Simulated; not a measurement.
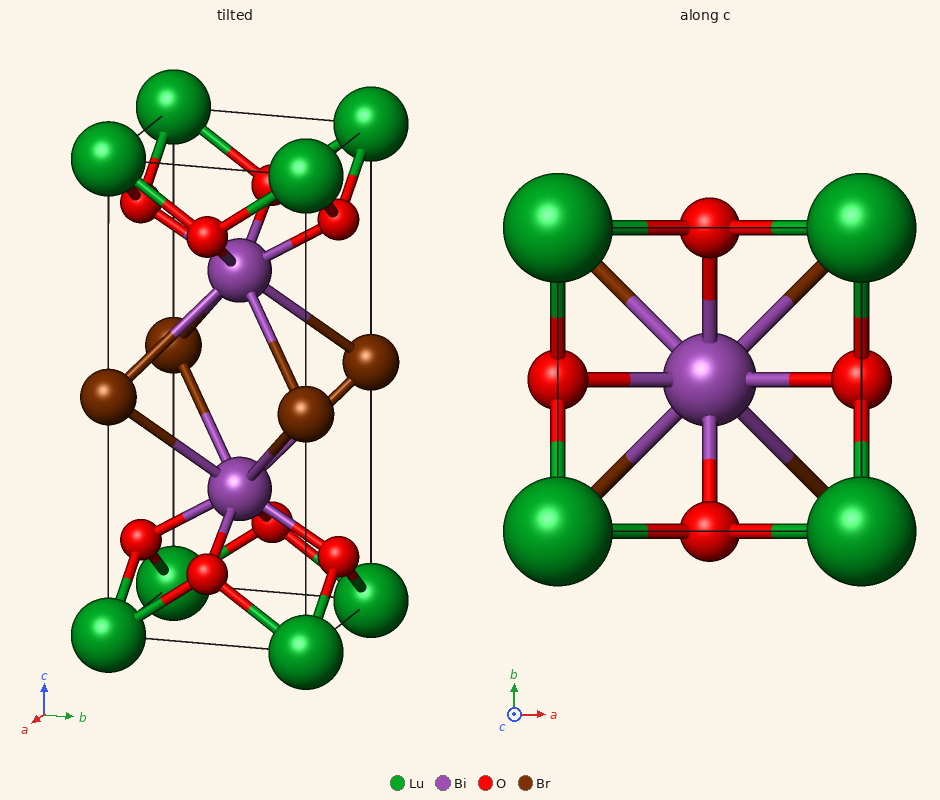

The figure gives a ball-and-stick picture of the atoms, viewed slightly off an axis and along the c axis. Thin lines show the conventional unit cell, with boundary atoms drawn in all their periodic places. Cell: a = 3.90 Å, b = 3.90 Å, c = 9.25 Å, α = 90.00°, β = 90.00°, γ = 90.00°.

Note that this is a structure as deposited in the Crystallography Open Database, scaled to 104.4 % of the listed volume, and that it hasn't been relaxed. It went into a calculation with the program.

Question: What can be read from this drawing?

Answer: Formula: LuBi$_{2}$BrO$_{4}$. It belongs to space group P4/mmm (No. 123) and has a primitive tetragonal lattice. Cell content: 1 Lu, 2 Bi, 1 Br, 4 O, that is 1 formula unit. Coordination numbers (contacts within bonding distance): Lu 8, Bi 8, Br 8 and O 4.

Level of theory and settings: DFT, PAW plane waves, PBE, plane waves to 420 eV, Brillouin-zone sampling on a 7×7×3 mesh, Fermi-Dirac smearing of 0.015 eV, no spin polarisation.

Question: What does the calculation say: metal or gapped?

Answer: A semiconductor at this level, with a gap of 1.38 eV on the k-mesh.

Question: What charge does Bader's analysis assign to each element?

Answer: Lu +2.22 e; Bi +1.75 e; Br -0.69 e; O -1.26 e.

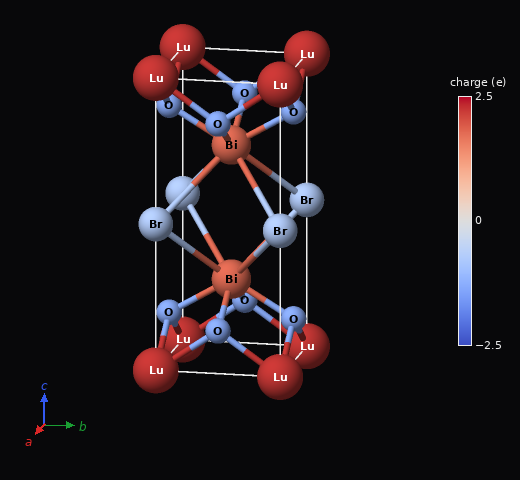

The atoms coloured by those charges. The run's cell of 8 atoms is drawn.

Question: Is the structure in equilibrium?

Answer: No. The largest force is 0.54 eV/Å, on Bi. The pressure is -1.0 GPa, so the cell would contract.

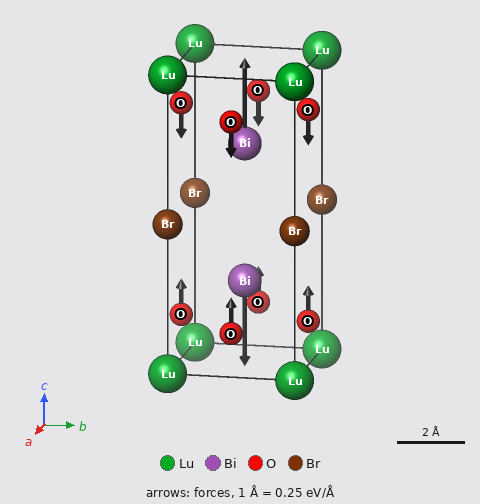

The forces as arrows. The run's cell of 8 atoms is drawn.

Cost: the run behind this (8 atoms in its input) took 66 s on one thread (processor not recorded). The program was a development build.
